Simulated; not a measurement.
**Geometry relaxation of W4O13 (part 1 of 5)**

System: W4O13 (slab, 34 atoms in the cell).
Method: DFT PBE, scalar-relativistic, plane waves, PAW, no spin polarisation.

The structure derives from an entry of the Crystallography Open Database. It belongs to a series of runs on one base structure; here: (1 0 1) slab, atoms relaxed.

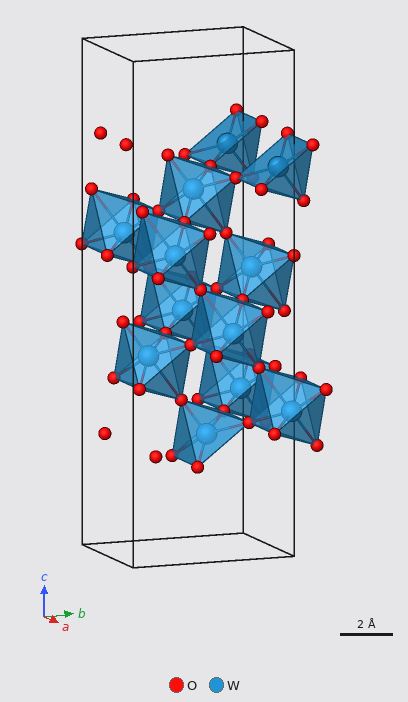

Figure 1. The starting structure (polyhedral view of the cell of the calculation, with the vacuum cut short, seen slightly off an axis; polyhedra are completed across the faces of the cell). An atom can appear more than once, as a periodic image.

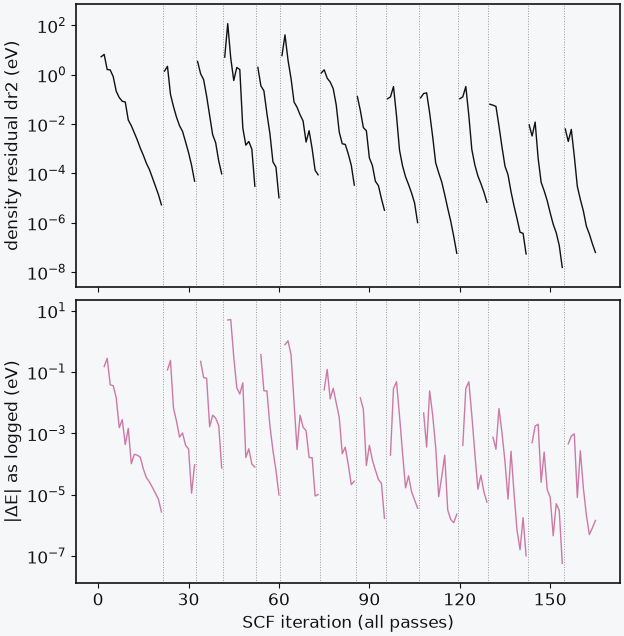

Figure 2. Convergence of the self-consistent field: density residual dr2 and size of the energy change against the SCF iteration. The dotted lines part the SCF passes of the relaxation: geometry steps, rejected trials and re-solves on a re-selected basis. The 14 passes take 8 to 21 iterations each, 165 in all.

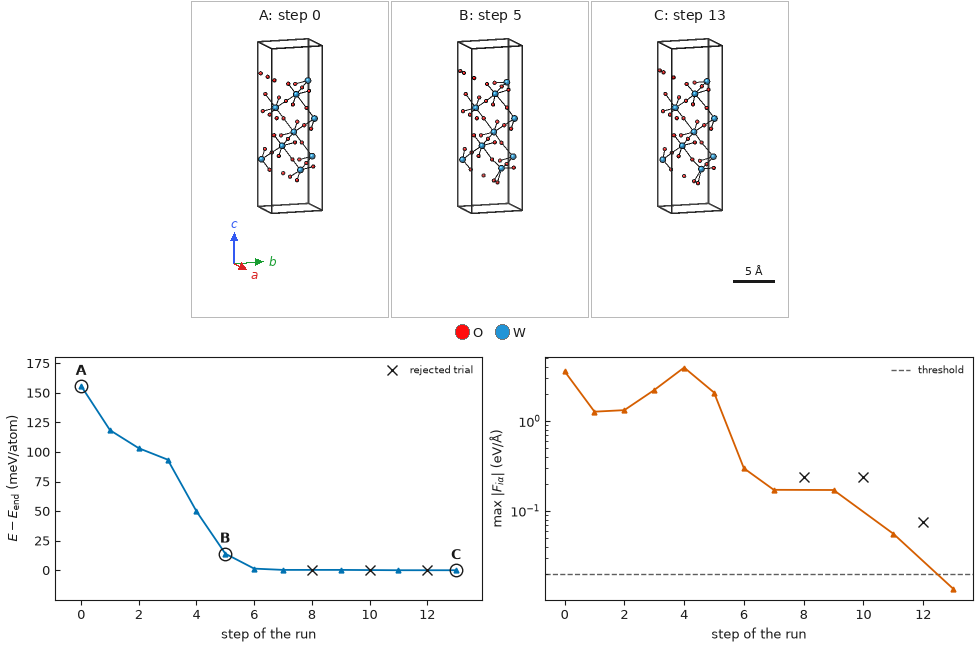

Figure 3. Frames of the relaxation (ball-and-stick view of the cell of the calculation, with the vacuum cut short (origin shifted), seen slightly off an axis) above the curves, on which the letters mark them (the first geometry is step 0 here and step 1 in the log).

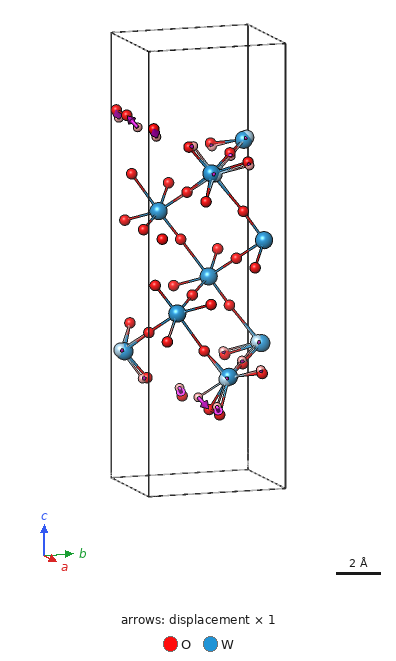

Figure 4. Start (faint) and end (solid) with the displacements as pink arrows, at true length (ball-and-stick view of the cell of the calculation, with the vacuum cut short (origin shifted), seen slightly off an axis). The largest moves, 0.84 Å, are those of O1, O2, O33 and O34. By element the largest moves are O 0.84 Å, W 0.18 Å. The cell stays as it was. Among the contacts that change: O1–O2 2.671 → 1.489 Å, O24–W28 2.263 → 2.431 Å, O29–W31 1.909 → 1.832 Å, O5–W7 1.909 → 1.978 Å. New near contacts form: O1–O2 (2.67 → 1.49 Å), O33–O34 (2.67 → 1.49 Å). Among the angles that change: O1–W4–O2 88.8° → 45.7°, O1–W4–O6 163.4° → 132.4°, O1–W4–O8 98.3° → 111.2°. The energy falls by 156 meV per atom in 13 geometry steps. The largest force component goes from 3.6 to 0.014 eV/Å. The line search rejected the trial steps at points 8, 10, 12 (counted from 0) and went back. (Atoms are counted from 1 in the order of the input.)

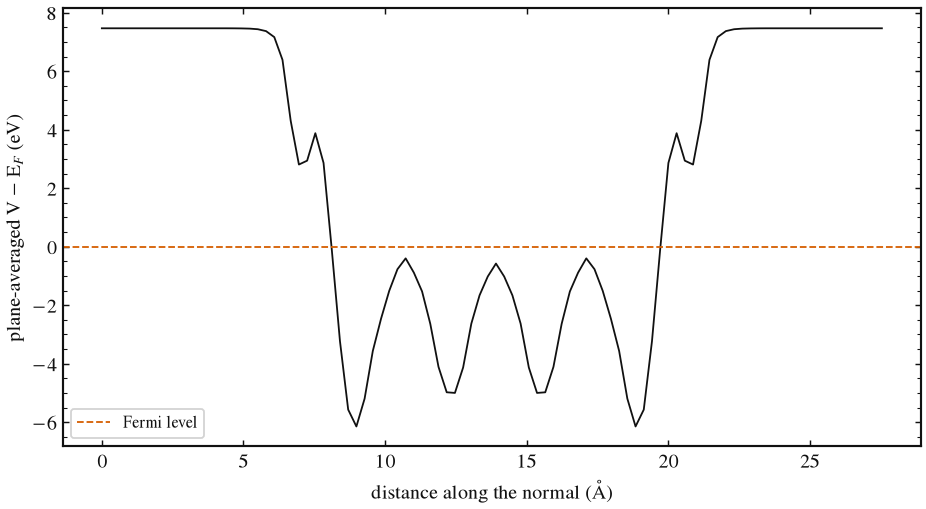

Figure 5. Plane average of the electrostatic potential energy of an electron across the cell, from the Fermi level. The vacuum level lies 7.47 eV above the Fermi level.

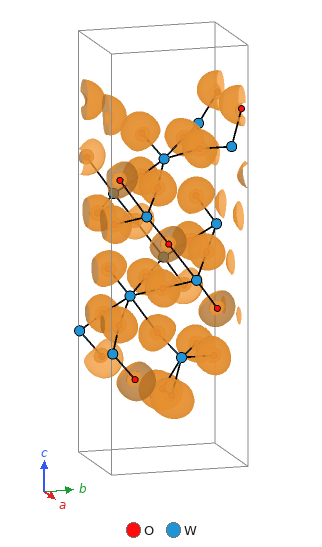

Figure 6. Isosurface of the electron localisation function at 0.7 (orange), seen slightly off an axis. Only the valence region is drawn (cores and ρ < 0.01 e/Å³ removed). Sticks mark near contacts. Values along some short contacts: O–O (1.49 Å): the ELF peaks at about 0.65 between the atoms. W–O (1.70 Å): the ELF peaks at about 0.75 in the valence shell of O, 0.5 Å from its nucleus, and drops to about 0.35 between the two atoms. The fields are those of the smooth PAW valence density.

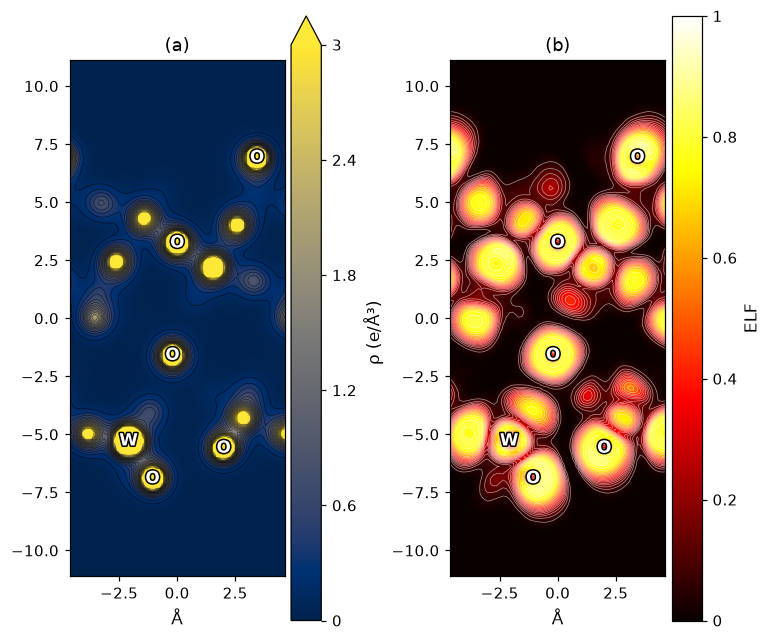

Figure 7. (a) valence charge density (pseudo); (b) ELF on the (110) plane of the calculation cell, a cut from vacuum to vacuum. W–O (1.92 Å): ρ at the midpoint is about 1.2 e/Å³; the ELF peaks at about 0.80 in the valence shell of O, 0.6 Å from its nucleus, and drops to about 0.30 between the two atoms. The density dies away to nearly zero in the vacuum. The strong features right at W lie inside the PAW spheres (semicore, d or f shells) and say nothing about bonding.

These pictures come from the run below.

**Input file**
```yaml
crystal:
  lattice:
    - [5.3429800218, 0.0, 0.0]
    - [0.0, 6.6831441379, 0.0]
    - [0.0, 0.0, 27.8382121486]
  atoms:
    - { symbol: O, position: [0.25, 0.4793654269, 0.2694138532] }
    - { symbol: O, position: [0.75, 0.4793654269, 0.2694138532] }
    - { symbol: O, position: [0.0, 0.1409494041, 0.2976634451] }
    - { symbol: W, position: [0.5, 0.6143858674, 0.3061506972] }
    - { symbol: O, position: [0.25, 0.7989423781, 0.3270603899] }
    - { symbol: O, position: [0.75, 0.7989423781, 0.3270603899] }
    - { symbol: W, position: [0.0, 0.9834988888, 0.3479700826] }
    - { symbol: O, position: [0.5, 0.4569353522, 0.3564573346] }
    - { symbol: O, position: [0.25, 0.1185193294, 0.3847069266] }
    - { symbol: O, position: [0.75, 0.1185193294, 0.3847069266] }
    - { symbol: O, position: [0.0, 0.7801033066, 0.4129565185] }
    - { symbol: W, position: [0.5, 0.25353977, 0.4214437706] }
    - { symbol: O, position: [0.25, 0.4380962807, 0.4423534633] }
    - { symbol: O, position: [0.75, 0.4380962807, 0.4423534633] }
    - { symbol: W, position: [0.0, 0.6226527914, 0.463263156] }
    - { symbol: O, position: [0.5, 0.0960892547, 0.4717504081] }
    - { symbol: O, position: [0.25, 0.7576732319, 0.5] }
    - { symbol: O, position: [0.75, 0.7576732319, 0.5] }
    - { symbol: O, position: [0.0, 0.4192572091, 0.5282495919] }
    - { symbol: W, position: [0.5, 0.8926936725, 0.536736844] }
    - { symbol: O, position: [0.25, 0.0772501832, 0.5576465367] }
    - { symbol: O, position: [0.75, 0.0772501832, 0.5576465367] }
    - { symbol: W, position: [0.0, 0.2618066939, 0.5785562294] }
    - { symbol: O, position: [0.5, 0.7352431572, 0.5870434815] }
    - { symbol: O, position: [0.25, 0.3968271344, 0.6152930734] }
    - { symbol: O, position: [0.75, 0.3968271344, 0.6152930734] }
    - { symbol: O, position: [0.0, 0.0584111116, 0.6435426654] }
    - { symbol: W, position: [0.5, 0.531847575, 0.6520299174] }
    - { symbol: O, position: [0.25, 0.7164040857, 0.6729396101] }
    - { symbol: O, position: [0.75, 0.7164040857, 0.6729396101] }
    - { symbol: W, position: [0.0, 0.9009605964, 0.6938493028] }
    - { symbol: O, position: [0.5, 0.3743970597, 0.7023365549] }
    - { symbol: O, position: [0.25, 0.0359810369, 0.7305861468] }
    - { symbol: O, position: [0.75, 0.0359810369, 0.7305861468] }
basis:
  ecutwfc: 420
kpoints:
  mp_grid: { grid: [5, 4, 1] }
hamiltonian:
  xc: pbe
scf:
  occupations: { method: gaussian, width: 0.05 }
output:
  forces: true
  eigenvalues: true
  write_density: true
  write_potential: true
  elf: true
  volumetric_format: npy
relax:
  adjacent_minimum: "off"
  f_tol: 0.02
  max_steps: 60
efield:
  axis: 3
  dipole_correction: true
  ramp_width: 0.04
```

Command:
```bash
dft run input.yaml --threads 4 --pin off --max-ram 10240MiB --backend cpu --events-out ev --progress --plain --runs-dir out
```

**What the program printed**
```
Engine: dft, x86_64-unknown-linux-gnu
Pseudopotentials: kind: paw
Pseudopotential: O, paw, valence charge 6, recommended cutoff 420 eV (normal), O.paw
Pseudopotential: W, paw, valence charge 14, recommended cutoff 420 eV (normal), W.paw
Functional definition: PBE
  parameter kappa = 0.804
  parameter beta = 0.06672455060314922
  exchange = pbe_x(kappa = kappa, mu = beta*pi^2/3)
  correlation = pbe_c(beta = beta)
Crystal: 34 atoms, lattice volume = 994.044 Å³
Basis set: ecut = 420 eV, 19367 PW (Γ), exchange–correlation on 72×90×384 points (8 copies of the dense FFT grid, shifted against one another)
Bands: 168, of which v1, the nominal top of the filled ones, is band 134 counted from 1 (133 counted from 0)
Symmetry: 2 space group operations
k-points: 9 of 20 (time reversal used)
Non-local potential: O, projectors of the file, l = 0: 2, l = 1: 2, l = 2: 1
Non-local potential: W, projectors of the file, l = 0: 3, l = 1: 2, l = 2: 2, l = 3: 1
PAW form: soft (Blöchl's): semilocal exchange-correlation on the pseudo side does not see the compensation charge
PAW one-centre angular grid: O, 110 points (default); XC on 64 Gauss nodes
PAW one-centre angular grid: W, 590 points (default); XC on 64 Gauss nodes
Initial density: superposition of atomic densities (neutral atoms: chi_scale 0, normalization atom), corrected by the library's trained network
Initial wavefunctions: pseudopotential atomic-orbital guess
Functional: x = pbe(κ = 0.804, μ = 0.2195149727645171), c = pbe(β = 0.06672455060314922)
```

Run time: the PBE relaxation behind this (34 atoms in its input) took 13 min (wall time) on 4 threads of Intel Xeon Platinum 8259CL (Skylake/Cascade Lake), with a peak memory of 3.6 GiB. The host was shared with other jobs. The program was a development build.
